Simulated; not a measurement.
Run report: Ca$_{2}$CuO$_{3}$, single-point calculation (part 1 of 2)

The run: single-point calculation of Ca$_{2}$CuO$_{3}$ (6 atoms in the cell). Method and program: DFT r2SCAN+U, scalar-relativistic, plane waves, PAW, Ueff = 4 eV on Cu atom 3 d, spin-polarised.

The structure derives from an entry of the Crystallography Open Database. It belongs to a series of runs on one base structure; here: random orbitals: random, high filling. Figures and captions count atoms from 1; the log counts them from 0 in places.

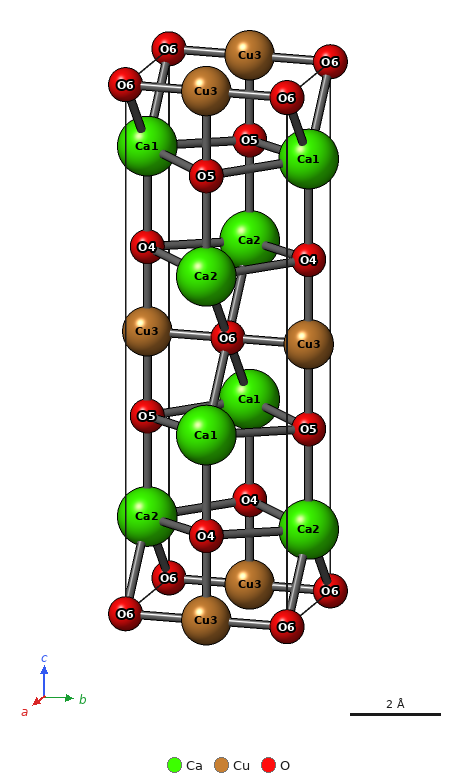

*The structure (ball-and-stick view of the cell 2 times as large as that of the calculation, set on its symmetry axes, seen slightly off an axis; atoms are numbered from 1 in the order of the input). An atom can appear more than once, as a periodic image.*

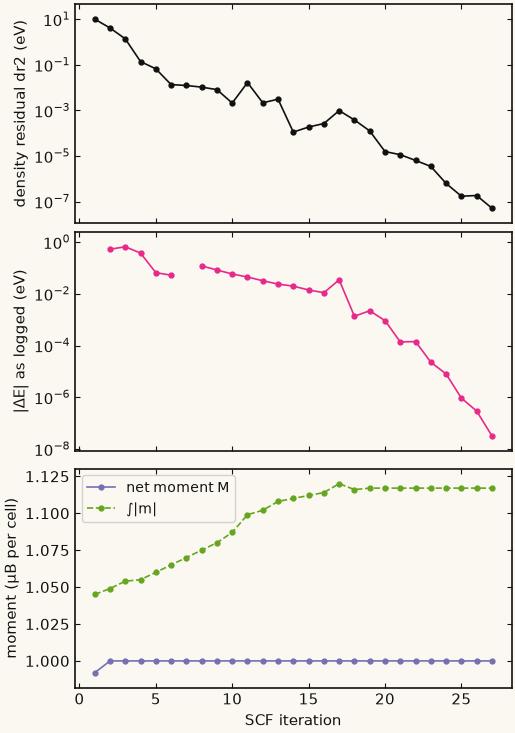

*Convergence of the self-consistent field: density residual dr2, size of the energy change and magnetic moment against the SCF iteration.*

The residual falls unevenly and jumps up by a factor of two or more 2 times on the way down. The net moment stays at 1.0 μB per cell.

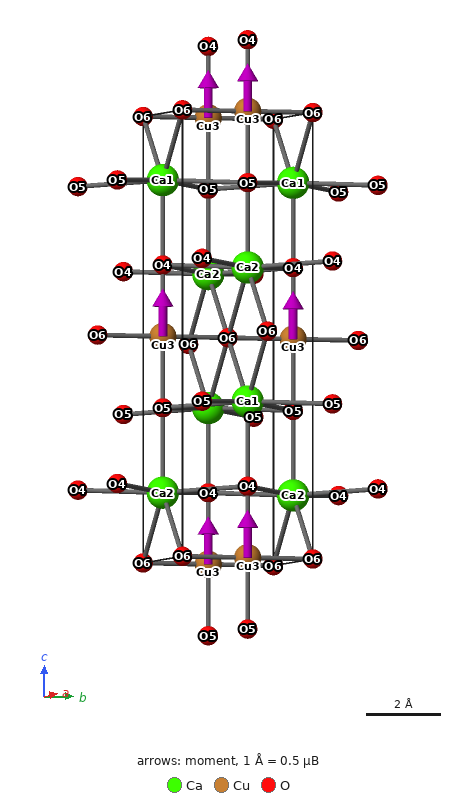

*Magnetic moments of the sites as pink arrows (ball-and-stick view of the cell 2 times as large as that of the calculation, set on its symmetry axes, seen at an oblique angle; bonded neighbours outside the cell are drawn too; atoms are numbered from 1 in the order of the input); small moments hardly show. The run is collinear, so the axis drawn is arbitrary.*

Site moments: Cu3 (0.66 μB); O6 (0.13 μB); O4, O5 (0.10 μB). They are counted near the atoms and needn't add up to the moment of the cell.

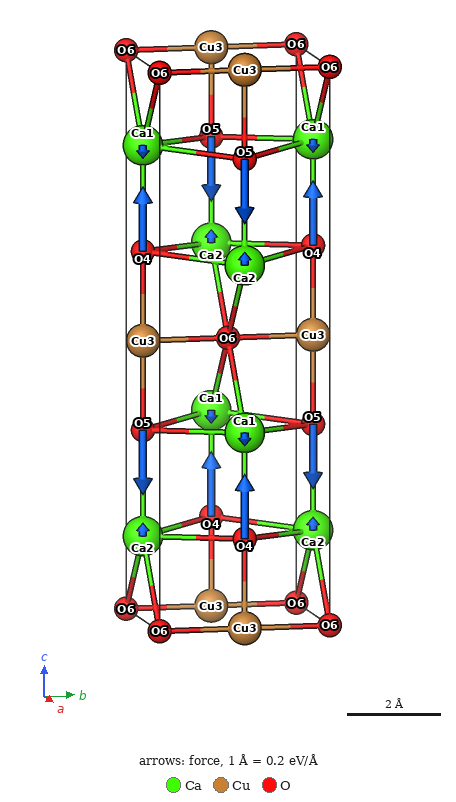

*Forces on the atoms as blue arrows (ball-and-stick view of the cell 2 times as large as that of the calculation, set on its symmetry axes, seen slightly off an axis; atoms are numbered from 1 in the order of the input).*

The largest act on O4, O5 (0.29 eV/Å). The geometry is not a stationary point of this energy.

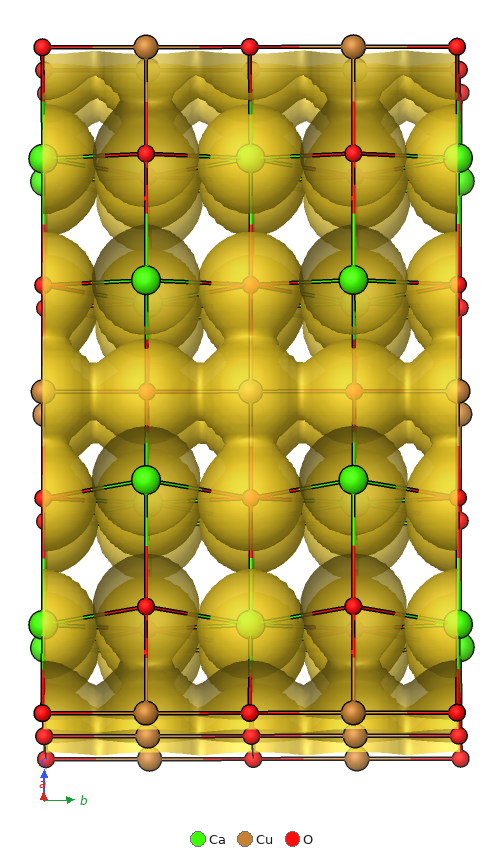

*Isosurface of the valence pseudo-density at 0.4 e/Å³ (yellow), seen at an oblique angle. Sticks mark near contacts. The outline is the cell set on symmetry axes.*

At this value the density is joined into chains; it holds about 85 % of the electrons treated as valence (semicore included). It is pinched off along the Ca–O (2.33 Å) and Ca–O (2.45 Å) contacts. On the grid the lowest density along these lines, outside the cores, is 0.71 e/Å³ (Cu–O, 1.89 Å), 0.28 e/Å³ (Ca–O, 2.33 Å), 0.63 e/Å³ (Cu–O, 1.96 Å) and 0.22 e/Å³ (Ca–O, 2.45 Å). The fields are those of the smooth PAW valence density.

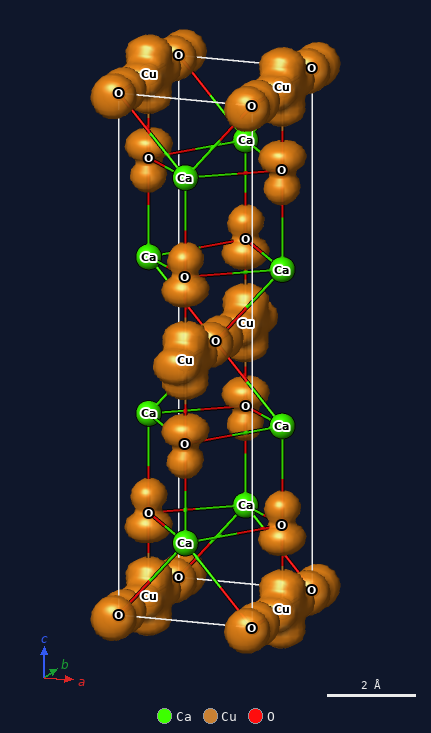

*Isosurface of the magnetisation density (up minus down) at +0.04 e/Å³ (orange), seen slightly off an axis. Sticks mark near contacts. The outline is the cell set on symmetry axes.*

The cell of the calculation (6 atoms) carries 1.0 μB net.

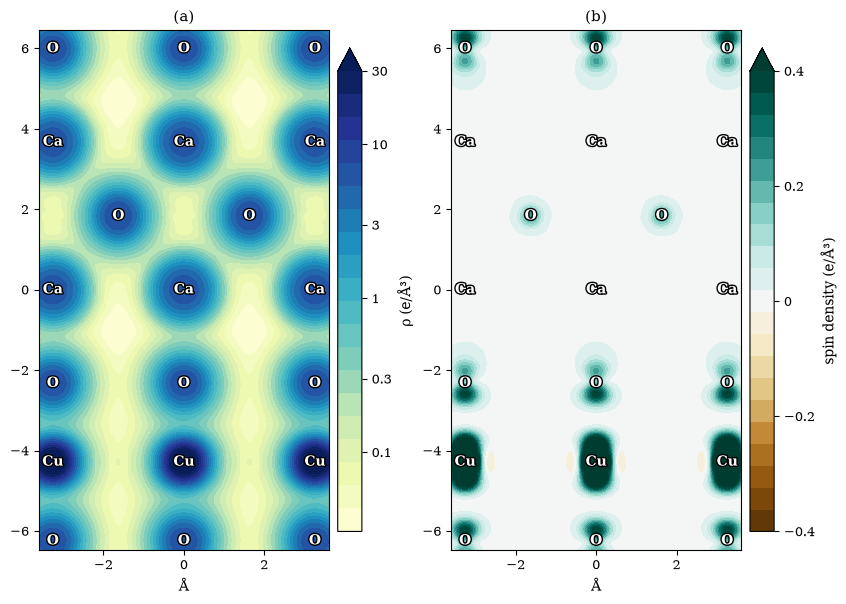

*(a) valence electron density; (b) magnetisation density (up minus down) on the (010) plane of the conventional cell.*

The section cuts through Ca, Cu and O sites. Ca–O (2.33 Å): ρ at the midpoint is about 0.28 e/Å³. Cu–O (1.96 Å): ρ at the midpoint is about 0.63 e/Å³. Ca–O (2.45 Å): the density is about 0.22 e/Å³ at the midpoint. Away from the nuclei the density in this plane falls to 0.03 e/Å³ at its lowest. The cell of the calculation (6 atoms) carries 1.0 μB net.

The input that produced these results follows, with the program's output.

## Input file
```yaml
crystal:
  lattice:
    - [-1.6295, 1.8895, 6.11950002]
    - [1.6295, -1.8895, 6.11950002]
    - [1.6295, 1.8895, -6.11950002]
  atoms:
    - { symbol: Ca, position: [0.85, 0.35, 0.5] }
    - { symbol: Ca, position: [0.15, 0.65, 0.5] }
    - { symbol: Cu, position: [0.5, 0.0, 0.5], spin: 1.0 }
    - { symbol: O, position: [0.66, 0.16, 0.5] }
    - { symbol: O, position: [0.34, 0.84, 0.5] }
    - { symbol: O, position: [0.0, 0.0, 0.0] }
basis:
  ecutwfc: 500
  ecutrho_ratio: 4
kpoints:
  mp_grid: { grid: [8, 8, 8] }
hamiltonian:
  xc: r2scan
  hubbard:
    sites:
      - { site: 2, l: d, u_eff: 4.0, starting_ns: [{ spin: up, occupation_matrix: s2up }, { spin: down, occupation_matrix: s2down }] }
    occupation_matrices:
      s2up:
        matrix:
          - [0.97, 0.0, 0.0, 0.0, 0.0]
          - [0.0, 0.97, 0.0, 0.0, 0.0]
          - [0.0, 0.0, 0.97, 0.0, 0.0]
          - [0.0, 0.0, 0.0, 0.97, 0.0]
          - [0.0, 0.0, 0.0, 0.0, 0.97]
      s2down:
        matrix:
          - [0.50677, 0.13235, -0.29117, -0.25147, -0.24485]
          - [0.13235, 0.93219, 0.08319, 0.07185, 0.06996]
          - [-0.29117, 0.08319, 0.78698, -0.15807, -0.15391]
          - [-0.25147, 0.07185, -0.15807, 0.83349, -0.13292]
          - [-0.24485, 0.06996, -0.15391, -0.13292, 0.84058]
    ns_hold: { iters: 5 }
scf:
  occupations: { method: gaussian, width: 0.05 }
  lower_state_search: "off"
  max_iter: 150
output:
  forces: true
  stress: true
  eigenvalues: true
  populations: true
  hubbard: { sites: [{ site: 2, l: d }] }
  write_density: true
  write_potential: true
  elf: true
  volumetric_format: npy
magnetization:
  spin_polarized: true
```

Launch command:
```bash
dft run input.yaml --threads 8 --pin off --max-ram 12288MiB --backend cpu --events-out ev --progress --plain --runs-dir out
```

## Output
```
Warning: crystal.symmetry: narrowed to the stabiliser of the occupation matrices — unitary ops 8 → 2; lowered by the specified shell (site 2, l: d); largest admitted image defect 4.4e-16, smallest excluded 4.9e-1 — at a splitting's scale: the group the occupation matrices' own texture admits
basis.fft_grid_basis auto: the FFT boxes are laid along the combinations [[1, -1, 0], [0, 1, 0], [0, 1, 1]] of the cell's own vectors, 4.990, 6.609 and 3.259 Å long. The dense box has 40×50×24 points. Along the cell's own vectors, as sized, it would have 50×50×50, 2.60 times as many. Of the 8 symmetry operations that the crystal satisfies within crystal.symmetry.tolerance (time reversal apart; of a slab, those that keep its plane) the dense box along the cell's own vectors carries 8, and the one as laid loses 6 of those. basis.fft_grid_basis: typed keeps the cell's own vectors: state it where this run's energies or levels are differenced outside the engine with another run's, or held beside a run that keeps those vectors. Those combinations have planes normal to reciprocal vector 3, as the cell's own vectors have. Each planar average written beside output.write_density, output.write_potential has a row for each plane of the box: 24. The volumetric files lie along those combinations, not along the cell's own vectors: a cube or XSF file states them, and fields.json those of NumPy files.
Ca: projections on atomic orbitals take those of the free atom [Ne] 3s2 3p6 4s2, of charge +0.00 (hamiltonian.pseudopotentials.projection_atoms); the dataset's partial waves leave at most 2.9e-7 of an orbital's norm unspanned inside its sphere
Cu: projections on atomic orbitals take those of the free atom [Ne] 3s2 3p6 3d10 4s1, of charge +0.00 (hamiltonian.pseudopotentials.projection_atoms); the dataset's partial waves leave at most 2.0e-6 of an orbital's norm unspanned inside its sphere
O: projections on atomic orbitals take those of the free atom [He] 2s2 2p4, of charge +0.00 (hamiltonian.pseudopotentials.projection_atoms); the dataset's partial waves leave at most 1.9e-8 of an orbital's norm unspanned inside its sphere
Engine: dft, aarch64-unknown-linux-gnu
Pseudopotentials: kind: paw
Pseudopotential: Ca, paw, valence charge 10, recommended cutoff 500 eV (meta_gga), Ca.paw
Pseudopotential: Cu, paw, valence charge 19, recommended cutoff 500 eV (meta_gga), Cu.paw
Pseudopotential: O, paw, valence charge 6, recommended cutoff 500 eV (meta_gga), O.paw
Functional definition: r2SCAN
  parameter k0 = 0.174
  parameter k1 = 0.065
  parameter a1 = 4.9479
  exchange = r2scan_x(k0 = k0, k1 = k1, a1 = a1)
  correlation = r2scan_c
Crystal: 6 atoms, lattice volume = 75.366 Å³
Basis set: ecut = 500 eV, 1893 PW (Γ), FFT grids on a1−a2, a2, a2+a3, exchange–correlation on 160×200×96 points (64 copies of the dense FFT grid, shifted against one another)
Bands: 35, of which v1, the nominal top of the filled ones, is band 29 counted from 1 (28 counted from 0)
Symmetry: 2 space group operations
k-points: 260 of 512
Non-local potential: Ca, projectors of the file, l = 0: 3, l = 1: 2, l = 2: 2
Non-local potential: Cu, projectors of the file, l = 0: 3, l = 1: 2, l = 2: 3, l = 3: 1
Non-local potential: O, projectors of the file, l = 0: 2, l = 1: 2, l = 2: 1
PAW form: soft (Blöchl's): semilocal exchange-correlation on the pseudo side does not see the compensation charge
PAW frozen core: Ca, regenerated for the run's functional (the file was generated under x = pbe(κ = 0.804, μ = 0.2195149727645171), c = pbe(β = 0.06672455060314922))
PAW frozen core: Cu, regenerated for the run's functional (the file was generated under x = pbe(κ = 0.804, μ = 0.2195149727645171), c = pbe(β = 0.06672455060314922))
PAW frozen core: O, regenerated for the run's functional (the file was generated under x = pbe(κ = 0.804, μ = 0.2195149727645171), c = pbe(β = 0.06672455060314922))
PAW one-centre angular grid: Ca, 302 points (default); XC on 160 Gauss nodes
PAW one-centre angular grid: Cu, 590 points (default); XC on 160 Gauss nodes
PAW one-centre angular grid: O, 302 points (default); XC on 160 Gauss nodes
Initial density: superposition of atomic densities (chi_scale 0.1, normalization cell, long waves kept (reshape's long-wave potential 0.05 eV rms))
Starting moments: Σ|m| = 1 μB on 1 of 6 sites
Initial wavefunctions: pseudopotential atomic-orbital guess
Functional: x = r2scan, c = r2scan; τ floored in thin density (d = 2e-4 eV/Å³)
```

The run behind this (6 atoms in its input) took 66 s of wall time on 8 threads of Arm Neoverse V2, with a peak memory of 2 GiB. The host was shared, and the program was a development build.
